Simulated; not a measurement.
# Single-point calculation of RbVF$_{3}$

RbVF$_{3}$ (Pm-3m, 5 atoms in the cell), computed with DFT PBE, scalar-relativistic, plane waves, PAW, spin-polarised.

The structure derives from an entry of the Crystallography Open Database. It belongs to a series of runs on one base structure; here: random orbitals: random, high filling. Figures and captions count atoms from 1; the log counts them from 0 in places.

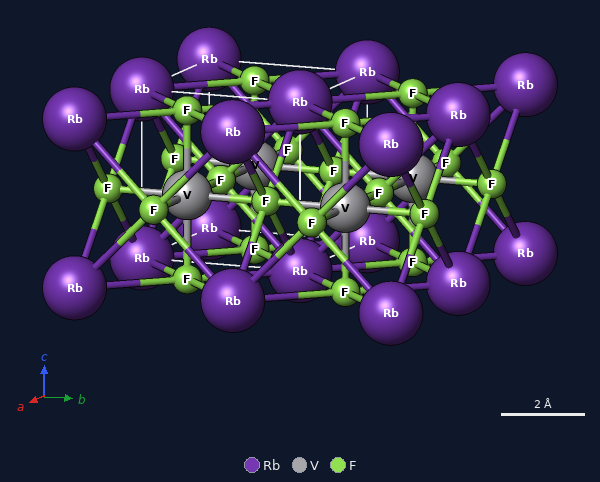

*The input geometry (ball-and-stick view of the cell of the calculation, repeated 2 × 2 × 1, seen slightly off an axis).*

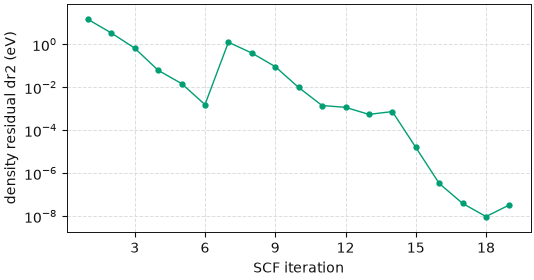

*Convergence of the self-consistent field: density residual dr2 against the SCF iteration.*

The residual falls unevenly and jumps up by a factor of two or more 2 times on the way down.

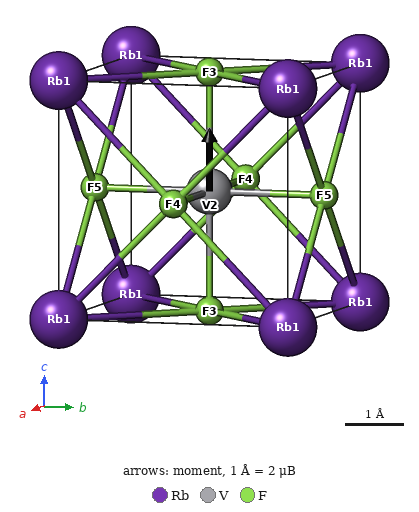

*Magnetic moments of the sites as black arrows (ball-and-stick view of the cell of the calculation, seen slightly off an axis; atoms are numbered from 1 in the order of the input); small moments hardly show. The run is collinear, so the axis drawn is arbitrary.*

Site moments: V2 (2.23 μB). They are counted near the atoms and needn't add up to the moment of the cell.

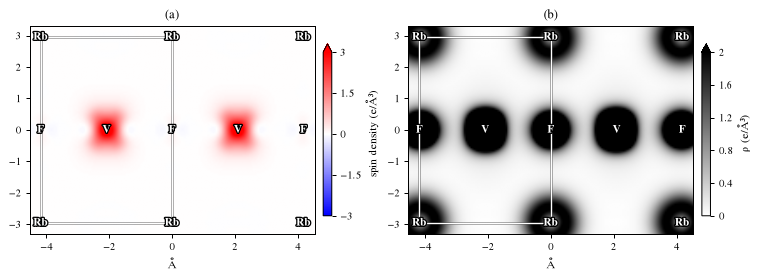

*(a) spin density (up minus down); (b) valence charge density (pseudo) on the (110) plane of the conventional cell.*

The section cuts through Rb, V and F sites. V–F (2.09 Å): ρ is about 0.36 e/Å³ halfway. Rb–F (2.96 Å): the density is about 0.09 e/Å³ at the midpoint. Away from the nuclei the density in this plane falls to 0.01 e/Å³ at its lowest. The cell of the calculation (5 atoms) carries 3.0 μB net. In a PAW calculation such maps are meaningful between the atoms, not at the nuclei.

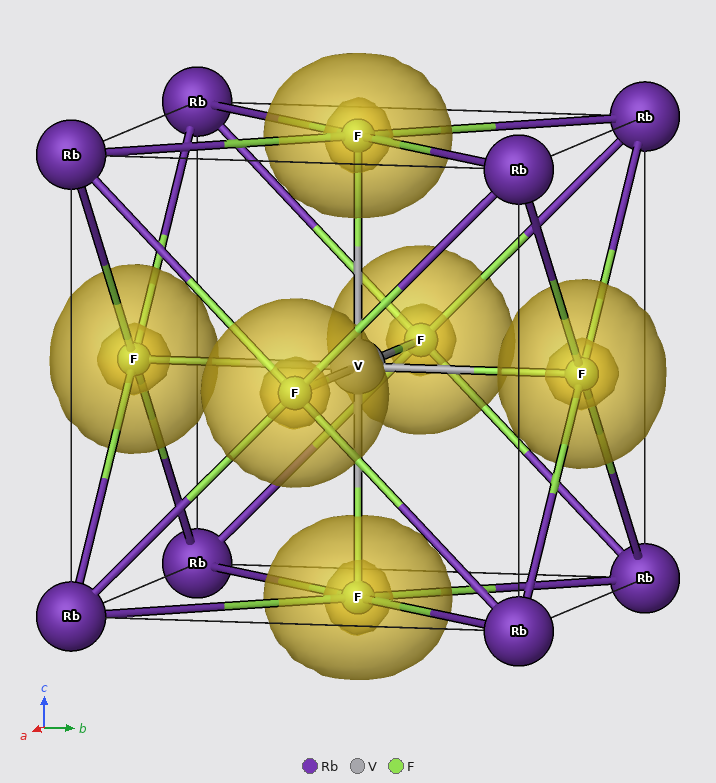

*Isosurface of the ELF at 0.7 (yellow), seen slightly off an axis. Core shells and regions of very low density are left out. Sticks mark near contacts. The outline is the cell set on symmetry axes.*

Along the contacts the grid gives the following. V–F (2.09 Å): the ELF is about 0.05 at the midpoint. Rb–F (2.96 Å): the ELF is about 0.05 at the midpoint, as expected for a contact without a shared pair.

The input that produced these results follows, with the program's output.

## The input
```yaml
crystal:
  lattice:
    - [4.18199968, 0.0, 0.0]
    - [0.0, 4.18199968, 0.0]
    - [0.0, 0.0, 4.18199968]
  atoms:
    - { symbol: Rb, position: [0.0, 0.0, 0.0] }
    - { symbol: V, position: [0.5, 0.5, 0.5], spin: 3.0 }
    - { symbol: F, position: [0.5, 0.5, 0.0] }
    - { symbol: F, position: [0.0, 0.5, 0.5] }
    - { symbol: F, position: [0.5, 0.0, 0.5] }
basis:
  ecutwfc: 420
  ecutrho_ratio: 4
kpoints:
  mp_grid: { grid: [5, 5, 5] }
hamiltonian:
  xc: pbe
  hubbard:
    sites:
      - { site: 1, l: d, u_eff: 0.0, starting_ns: [{ spin: up, occupation_matrix: s1up }, { spin: down, occupation_matrix: s1down }] }
    occupation_matrices:
      s1up:
        matrix:
          - [0.67158, -0.25549, -0.04049, 0.3548, 0.04054]
          - [-0.25549, 0.60338, -0.3487, 0.16304, 0.02065]
          - [-0.04049, -0.3487, 0.29764, -0.25069, -0.02434]
          - [0.3548, 0.16304, -0.25069, 0.41425, -0.06157]
          - [0.04054, 0.02065, -0.02434, -0.06157, 0.96316]
      s1down:
        matrix:
          - [0.02, 0.0, 0.0, 0.0, 0.0]
          - [0.0, 0.02, 0.0, 0.0, 0.0]
          - [0.0, 0.0, 0.02, 0.0, 0.0]
          - [0.0, 0.0, 0.0, 0.02, 0.0]
          - [0.0, 0.0, 0.0, 0.0, 0.02]
    ns_hold: { iters: 5 }
scf:
  occupations: { method: gaussian, width: 0.05 }
  lower_state_search: "off"
  max_iter: 150
output:
  forces: true
  stress: true
  eigenvalues: true
  populations: true
  hubbard: { sites: [{ site: 1, l: d }] }
  write_density: true
  write_potential: true
  elf: true
  volumetric_format: npy
magnetization:
  spin_polarized: true
```

Run as:
```bash
dft run input.yaml --threads 4 --pin off --max-ram 6144MiB --backend cpu --events-out ev --progress --plain --runs-dir out
```

## What the program printed
```
Warning: crystal.symmetry: narrowed to the stabiliser of the occupation matrices — unitary ops 48 → 2; lowered by the specified shell (site 1, l: d); largest admitted image defect 4.4e-16, smallest excluded 3.6e-1 — at a splitting's scale: the group the occupation matrices' own texture admits
Rb: projections on atomic orbitals take those of the free atom [Ar 3d10] 4s2 4p6 5s1, of charge +0.00 (hamiltonian.pseudopotentials.projection_atoms); the dataset's partial waves leave at most 2.5e-6 of an orbital's norm unspanned inside its sphere
V: projections on atomic orbitals take those of the free atom [Ne] 3s2 3p6 3d3 4s2, of charge +0.00 (hamiltonian.pseudopotentials.projection_atoms); the dataset's partial waves leave at most 5.8e-7 of an orbital's norm unspanned inside its sphere
F: projections on atomic orbitals take those of the free atom [He] 2s2 2p5, of charge +0.00 (hamiltonian.pseudopotentials.projection_atoms); the dataset's partial waves leave at most 1.6e-8 of an orbital's norm unspanned inside its sphere
Engine: dft, aarch64-unknown-linux-gnu
Pseudopotentials: kind: paw
Pseudopotential: Rb, paw, valence charge 9, recommended cutoff 420 eV (normal), Rb.paw
Pseudopotential: V, paw, valence charge 13, recommended cutoff 420 eV (normal), V.paw
Pseudopotential: F, paw, valence charge 7, recommended cutoff 420 eV (normal), F.paw
Functional definition: PBE
  parameter kappa = 0.804
  parameter beta = 0.06672455060314922
  exchange = pbe_x(kappa = kappa, mu = beta*pi^2/3)
  correlation = pbe_c(beta = beta)
Crystal: 5 atoms, lattice volume = 73.139 Å³
Basis set: ecut = 420 eV, 1365 PW (Γ), exchange–correlation on 60×60×60 points (8 copies of the dense FFT grid, shifted against one another)
Bands: 28, of which v1, the nominal top of the filled ones, is band 22 counted from 1 (21 counted from 0)
Symmetry: 2 space group operations
k-points: 63 of 125
Non-local potential: Rb, projectors of the file, l = 0: 3, l = 1: 2, l = 2: 2
Non-local potential: V, projectors of the file, l = 0: 3, l = 1: 2, l = 2: 3, l = 3: 1
Non-local potential: F, projectors of the file, l = 0: 2, l = 1: 2, l = 2: 1
PAW form: soft (Blöchl's): semilocal exchange-correlation on the pseudo side does not see the compensation charge
PAW one-centre angular grid: Rb, 110 points (default); XC on 64 Gauss nodes
PAW one-centre angular grid: V, 590 points (default); XC on 64 Gauss nodes
PAW one-centre angular grid: F, 110 points (default); XC on 64 Gauss nodes
Initial density: superposition of atomic densities (chi_scale 0.1, normalization cell, long waves kept (reshape's long-wave potential 0.00 eV rms))
Starting moments: Σ|m| = 3 μB on 1 of 5 sites
Initial wavefunctions: pseudopotential atomic-orbital guess
Functional: x = pbe(κ = 0.804, μ = 0.2195149727645171), c = pbe(β = 0.06672455060314922)
SCF iter   1: F=—  HF=-8609.362355 eV  |F-HF|=—  |Δ(HF+E_count)|=         —  Δρ=9.00e-2 (↑9.00e-2 ↓7.48e-2)  dr2=1.47e1  dr2_m=4.20e-1  M=3.000 μB ∫|m|=3.051 μB  β_m=1.00  ethr=3.10e-3  ⟨swp⟩=6.2  Hψ=15477  notcnv=0
preconditioner: auto → Resta (q_TF=auto, 2.497 Å⁻¹)  ε∞=3.8  [insulator: Δε(μ)=3.611 eV  Ē_g=14.891 eV  σ=0.050 eV  W_gap=1.00  n_scr=18 (ndim 8)  ℏωp=24.9 eV  f_vac=0.000  D(μ)=0.00/eV (n_scr^D=0)  ε∞_Penn≈3.8]
spin=Collinear: Resta preconditioning applied to the charge; magnetization (m = ρ↑ − ρ↓) channel mixes plain (no charge-response kernel on spin).
SCF iter   2: F=—  HF=-8606.164990 eV  |F-HF|=—  |Δ(HF+E_count)|=    3.20e0  Δρ=3.93e-2 (↑3.93e-2 ↓3.06e-2)  dr2=3.40e0  dr2_m=3.90e-2  M=3.000 μB ∫|m|=3.021 μB  β_m=1.00  ethr=3.10e-3  ⟨swp⟩=3.0  Hψ=8343  notcnv=0  defer=242
SCF iter   3: F=—  HF=-8605.210449 eV  |F-HF|=—  |Δ(HF+E_count)|=   9.55e-1  Δρ=1.81e-2 (↑1.81e-2 ↓1.42e-2)  dr2=6.66e-1  dr2_m=9.21e-3  M=3.000 μB ∫|m|=3.015 μB  β_m=1.00  ethr=3.10e-3  ⟨swp⟩=4.6  Hψ=10419  notcnv=0  defer=225
SCF iter   4: F=—  HF=-8605.052862 eV  |F-HF|=—  |Δ(HF+E_count)|=   1.58e-1  Δρ=8.33e-3 (↑8.33e-3 ↓5.15e-3)  dr2=6.22e-2  dr2_m=4.21e-3  M=3.000 μB ∫|m|=3.016 μB  β_m=0.30  ethr=1.55e-3  ⟨swp⟩=3.7  Hψ=8240  notcnv=0  defer=207
SCF iter   5: F=—  HF=-8605.083608 eV  |F-HF|=—  |Δ(HF+E_count)|=   3.07e-2  Δρ=3.42e-3 (↑3.42e-3 ↓2.88e-3)  dr2=1.50e-2  dr2_m=8.39e-4  M=3.000 μB ∫|m|=3.016 μB  β_m=1.00  ethr=1.45e-4  ⟨swp⟩=2.4  Hψ=7707  notcnv=0  defer=210
SCF iter   6: F=—  HF=-8605.102515 eV  |F-HF|=—  |Δ(HF+E_count)|=   1.89e-2  Δρ=1.13e-3 (↑1.13e-3 ↓1.07e-3)  dr2=1.57e-3  dr2_m=1.19e-5  M=3.000 μB ∫|m|=3.017 μB  β_m=0.30  ethr=3.48e-5  ⟨swp⟩=2.1  Hψ=6114  notcnv=0  defer=210
Mixer restart at iter 6: flushing history
SCF iter   7: F=—  HF=-8609.273992 eV  |F-HF|=—  |Δ(HF+E_count)|=         —  Δρ=5.31e-2 (↑5.31e-2 ↓1.70e-2)  dr2=1.26e0  dr2_m=4.45e-1  M=3.000 μB ∫|m|=3.069 μB  β_m=0.30  ethr=3.64e-6  ⟨swp⟩=5.6  Hψ=16095  notcnv=0  defer=238
SCF iter   8: F=—  HF=-8609.231335 eV  |F-HF|=—  |Δ(HF+E_count)|=   4.27e-2  Δρ=4.04e-2 (↑4.04e-2 ↓6.48e-3)  dr2=3.95e-1  dr2_m=2.84e-1  M=3.000 μB ∫|m|=3.062 μB  β_m=0.30  ethr=3.64e-6  ⟨swp⟩=3.6  Hψ=9840  notcnv=0  defer=210
SCF iter   9: F=—  HF=-8609.309256 eV  |F-HF|=—  |Δ(HF+E_count)|=   7.79e-2  Δρ=2.61e-2 (↑2.61e-2 ↓5.95e-3)  dr2=9.19e-2  dr2_m=1.58e-1  M=3.000 μB ∫|m|=3.056 μB  β_m=0.30  ethr=3.64e-6  ⟨swp⟩=3.0  Hψ=8712  notcnv=0  defer=214
SCF iter  10: F=—  HF=-8609.409423 eV  |F-HF|=—  |Δ(HF+E_count)|=   1.00e-1  Δρ=1.31e-2 (↑1.31e-2 ↓9.20e-3)  dr2=9.84e-3  dr2_m=7.81e-2  M=3.000 μB ∫|m|=3.054 μB  β_m=0.30  ethr=3.64e-6  ⟨swp⟩=2.4  Hψ=6757  notcnv=0  defer=214
SCF iter  11: F=—  HF=-8609.476868 eV  |F-HF|=—  |Δ(HF+E_count)|=   6.74e-2  Δρ=8.12e-3 (↑7.99e-3 ↓8.12e-3)  dr2=1.42e-3  dr2_m=4.25e-2  M=3.000 μB ∫|m|=3.052 μB  β_m=0.30  ethr=3.64e-6  ⟨swp⟩=2.2  Hψ=6550  notcnv=0  defer=214
Mixer restart at iter 11: flushing history
spin-set hold released at iteration 11 (site moments contracting): the magnetisation degrees of freedom join the quasi-Newton model from the next iteration; the mixer history was flushed
SCF iter  12: F=—  HF=-8609.518172 eV  |F-HF|=—  |Δ(HF+E_count)|=   4.13e-2  Δρ=6.39e-3 (↑6.39e-3 ↓5.88e-3)  dr2=1.17e-3  dr2_m=2.43e-2  M=3.000 μB ∫|m|=3.051 μB  β_m=0.65  ethr=3.30e-6  ⟨swp⟩=2.1  Hψ=6473  notcnv=0  defer=214
SCF iter  13: F=—  HF=-8609.570301 eV  |F-HF|=—  |Δ(HF+E_count)|=   5.21e-2  Δρ=1.52e-3 (↑1.52e-3 ↓4.85e-4)  dr2=5.50e-4  dr2_m=3.77e-4  M=3.000 μB ∫|m|=3.047 μB  β_m=0.82  ethr=2.73e-6  ⟨swp⟩=2.6  Hψ=7166  notcnv=0  defer=216
SCF iter  14: F=—  HF=-8609.571234 eV  |F-HF|=—  |Δ(HF+E_count)|=   9.33e-4  Δρ=9.06e-4 (↑9.06e-4 ↓5.64e-4)  dr2=7.44e-4  dr2_m=6.25e-5  M=3.000 μB ∫|m|=3.047 μB  β_m=0.72  ethr=1.28e-6  ⟨swp⟩=2.1  Hψ=6587  notcnv=0  defer=217
SCF iter  15: F=—  HF=-8609.571153 eV  |F-HF|=—  |Δ(HF+E_count)|=   8.05e-5  Δρ=2.54e-4 (↑2.54e-4 ↓5.56e-5)  dr2=1.60e-5  dr2_m=9.73e-6  M=3.000 μB ∫|m|=3.047 μB  β_m=0.78  ethr=1.28e-6  ⟨swp⟩=2.1  Hψ=5714  notcnv=0  defer=217
SCF iter  16: F=—  HF=-8609.571178 eV  |F-HF|=—  |Δ(HF+E_count)|=   2.51e-5  Δρ=3.33e-5 (↑3.33e-5 ↓2.06e-5)  dr2=3.35e-7  dr2_m=3.06e-7  M=3.000 μB ∫|m|=3.047 μB  β_m=0.89  ethr=3.73e-8  ⟨swp⟩=2.0  Hψ=5798  notcnv=0  defer=217
iter 17 met the thresholds in force, and the SCF goes on: an eigenvalue changes by 0.62 meV, over its tolerance of 0.50 meV (output.eigenvalues, Limitations)
SCF iter  17: F=-8609.571179 eV  HF=-8609.571179 eV  |F-HF|=1.72e-8  |Δ(HF+E_count)|=   5.11e-7  Δρ=8.28e-6 (↑8.28e-6 ↓3.76e-6)  dr2=3.93e-8  dr2_m=9.78e-9  M=3.000 μB ∫|m|=3.047 μB  β_m=0.88  ethr=2.33e-10  ⟨swp⟩=12.7  Hψ=26735  notcnv=0
iter 18 met the thresholds in force, and the SCF goes on: an eigenvalue changes by 0.14 meV, over its tolerance of 0.06 meV (output.eigenvalues, Limitations)
SCF iter  18: F=-8609.571179 eV  HF=-8609.571179 eV  |F-HF|=7.00e-9  |Δ(HF+E_count)|=   4.25e-9  Δρ=2.80e-6 (↑2.75e-6 ↓2.80e-6)  dr2=9.62e-9  dr2_m=1.01e-9  M=3.000 μB ∫|m|=3.047 μB  β_m=1.00  ethr=9.14e-11  ⟨swp⟩=5.9  Hψ=19885  notcnv=0
Mixer restart at iter 18: flushing history
SCF iter  19: F=-8609.571179 eV  HF=-8609.571179 eV  |F-HF|=3.13e-8  |Δ(HF+E_count)|=   8.87e-9  Δρ=4.51e-6 (↑4.51e-6 ↓4.19e-6)  dr2=3.36e-8  dr2_m=2.67e-10  M=3.000 μB ∫|m|=3.047 μB  ethr=2.24e-11  ⟨swp⟩=5.8  Hψ=19106  notcnv=0
WARN: hamiltonian.hubbard: on 1 of 2 specified blocks the occupation matrix of this SCF's result fails the test of the specified filling. At site 1 ↑ (sites count from 0 in the list of atoms of the cell that this SCF solves) the least filled combination of the orbitals specified full has occupation 0.170, and the fullest combination of the orbitals specified empty has occupation 0.950; the filling counts as kept where the first is at least 0.75 and exceeds the second by more than 0.25. The state of this SCF's result may not hold the specified filling, though these bounds can also misjudge a state that does. This warning does not say which state is lower in energy, or whether the specified filling is a self-consistent state at all; see hamiltonian.hubbard.sites[].starting_ns, Limitations, and scf.initial_density.shell_occupations in the input reference
SCF 1 converged in 19 iterations: F = -8609.571179 eV  dr2 = 3.36e-8
  greatest PAW one-centre occupation: 1.001 electrons in one spin orbital (limit 2), on the V atom at site 1 (counted from 0), in its partial waves of l = 1
SCF converged after 19 iterations
an eigenvalue changed by more than its tolerance at an iteration that met the thresholds in force, so the SCF went on 2 times, its first undamped step at iteration 18: the last check found none over its tolerance
Magnetization: 3.0000 μB (23.0000 up, 20.0000 down)
Absolute magnetization: 3.0492 μB (∫|ρ↑−ρ↓|, with the PAW one-centre terms)
Spin contamination: 0.0038 ħ² per cell (⟨S²⟩ above its minimum at these occupations)
Per-site moments (μB) at R_I (Å): [(0.004891359853581993, 1.2198121372172883), (2.2336302748703734, 0.8625374339999999), (0.030231661920996092, 0.8625374339999999), (0.03023236639015272, 0.8625374339999999), (0.030232881017853038, 0.8625374339999999)]
Free energy (F): -8609.571179 eV
Harris-Foulkes:  -8609.571179 eV  (|F-HF|=3.13e-8)
Internal energy: -8609.571179 eV  (E = F + TS)
E sigma→0 (E₀):  -8609.571179 eV
Fermi energy:    9.750165 eV
--- Per-component energies (eV) ---
  E_band       = -360.730151
  E_kinetic    = 1149.676942
  E_local      = -3684.727294  (includes V_loc(G=0)·N_el)
  E_nonlocal   = 356.346538
  E_hartree    = 1433.441437
  E_xc         = -500.161987
  E_vxc        = -608.587915  (∫ρ·V_xc dr)
  E_paw        = -4337.724711  (= ΣΔE_a)
  E_vpaw       = -440.333226  (= ΣTr[D̂ρ^β])
  E_aug_tail   = 0.006269  (compensation charges beyond the density's cutoff)
  E_ewald      = -3026.428373
  E_smearing   = -0.000000  (= −TS)
  E_closure    = 0.000000  (closes the sum)
  Σ components = -8609.571179   (vs F -8609.571179, Δ=0.00e0)
--- Specified on-site occupations, and those of the state reported ---
  electrons in the specified blocks: 3.0500 specified, 3.5765 found
  site 1 (l=d) ↑: largest change of an orbital's occupation 0.9514; electrons 2.9500 specified, 3.2349 found; spectral distance 0.1537
  site 1 (l=d) ↓: largest change of an orbital's occupation 0.0861; electrons 0.1000 specified, 0.3416 found; spectral distance 0.1282
--- Forces (eV/Å), atoms counted from 1 ---
  atom   1  Rb     0.00000000     0.00000000     0.00000000
  atom   2  V      0.00000000     0.00000000     0.00000000
  atom   3  F      0.00000000     0.00000000     0.00000000
  atom   4  F      0.00000000     0.00000000     0.00000000
  atom   5  F      0.00000000     0.00000000     0.00000000
  max |Σ_I F_I| component: 0.00e0 eV/Å
--- Stress (GPa, compression-positive) ---
        2.722877       0.000003       0.000005
       -0.000002       2.722874      -0.000021
       -0.000017       0.000005       2.722883
  P = ⅓ Tr σ = 2.7229 GPa (27.229 kbar)
--- Band table (eV; the first three rows and the last of 126) ---
  k-point 0 ↑: bands = ["-55.8345", "-29.7672", "-29.7672", "-29.7672", "-18.6417", "-16.2249", "-15.9455", "-15.9453", "-2.7481", "-2.7481", "-2.7481", "1.7694", "1.7696", "1.7696", "2.9010", "2.9011", "2.9012", "3.2071", "3.2071", "3.2071", "8.2792", "8.2792", "8.2792", "10.2044", "10.2044", "10.6068", "13.4067", "13.4067"]
  k-point 1 ↑: bands = ["-55.8344", "-29.7760", "-29.7670", "-29.7670", "-18.6182", "-16.2113", "-15.9435", "-15.9311", "-2.7508", "-2.7131", "-2.7131", "1.5278", "1.7664", "1.7665", "2.7963", "2.7963", "2.8319", "2.8447", "3.1201", "3.1201", "8.2995", "8.5115", "8.5115", "10.2203", "10.5477", "11.3310", "13.7009", "13.8898"]
  k-point 2 ↑: bands = ["-55.8343", "-29.7902", "-29.7667", "-29.7667", "-18.5793", "-16.2136", "-15.9407", "-15.8829", "-2.7537", "-2.6542", "-2.6542", "1.1274", "1.7518", "1.7518", "2.3856", "2.6437", "2.6437", "2.7250", "2.9886", "2.9886", "8.3328", "8.8812", "8.8812", "10.2421", "10.9751", "12.8282", "14.2262", "14.4749"]
  k-point 62 ↓: bands = ["-53.2094", "-27.2128", "-27.1900", "-27.1899", "-18.5505", "-16.0436", "-15.8679", "-15.8261", "-2.8486", "-2.7934", "-2.6542", "1.1049", "1.7385", "1.8220", "2.0906", "2.4725", "2.6442", "3.0800", "3.1551", "3.2257", "11.6359", "11.9248", "11.9767", "12.1712", "12.6831", "13.8010", "14.9235", "14.9545"]
Occupation matrices written to [file]
--- Löwdin populations: 5 sites ---
  site symbol       q [e]    m [muB]
     0     Rb      8.1442     0.0045
     1      V     11.8745     2.9070
     2      F      7.6139     0.0236
     3      F      7.6139     0.0236
     4      F      7.6139     0.0236
  spilling = 0.003248 (of n_electrons = 43.000000)
--- Occupation matrices: 1 shell (run DFT+U table (all-electron-ortho-atomic); ε = 2.00e-2, provisional) ---
  V1 d_3D: site group Oh (m-3m)
  V1 d_3D up     Tr n = 3.2349  λ = 0.124 0.124 0.996 0.996 0.996  [2× z2 0.50 (Eg 1.00) Eg(1.00) | 3× xz 0.33 (T2g 1.00) T2g(1.00)]
  V1 d_3D dn     Tr n = 0.3416  λ = 0.043 0.043 0.043 0.106 0.106  [3× xz 0.33 (T2g 1.00) T2g(1.00) | 2× z2 0.50 (Eg 1.00) Eg(1.00)]
  specified occupation → V1 d_3D up: matrix, ‖Δ‖_F = 1.3588, Tr Δ = -0.2848, displaced = 1.2576, d_λ = 0.1537; orbital distance = 1.4838
  specified occupation → V1 d_3D dn: matrix, ‖Δ‖_F = 0.1282, Tr Δ = -0.2416, displaced = 0.1208, d_λ = 0.1282; orbital distance = 0.0000
  Tr n, λ and their labels are of the run-group-symmetrised matrices; stabiliser: 48 of 96 elements of G0×{1,Θ} (closed), max defect 1.4e-5 at τ = 4.2e-3
```

## Results in brief

```tsv
quantity	value
outcome	converged
space group (tolerance 0.01 Å)	Pm-3m (221)
electrons treated	43
free energy	−8609.5712 eV
Fermi energy	9.750 eV
gap on the k-point mesh	0.91 eV
net moment of the cell	3.00 μB
integrated absolute moment	3.05 μB
pressure	2.72 GPa
largest force (length of the vector)	under 0.001 eV/Å
hardware	4 threads of Arm Neoverse V1, 24 GiB of memory available, shared host
wall time	12 s (CPU time 47 s)
peak memory	0.59 GiB
```

## Notes

The program warns: the typed occupations were not kept; the occupation matrices lower the symmetry.
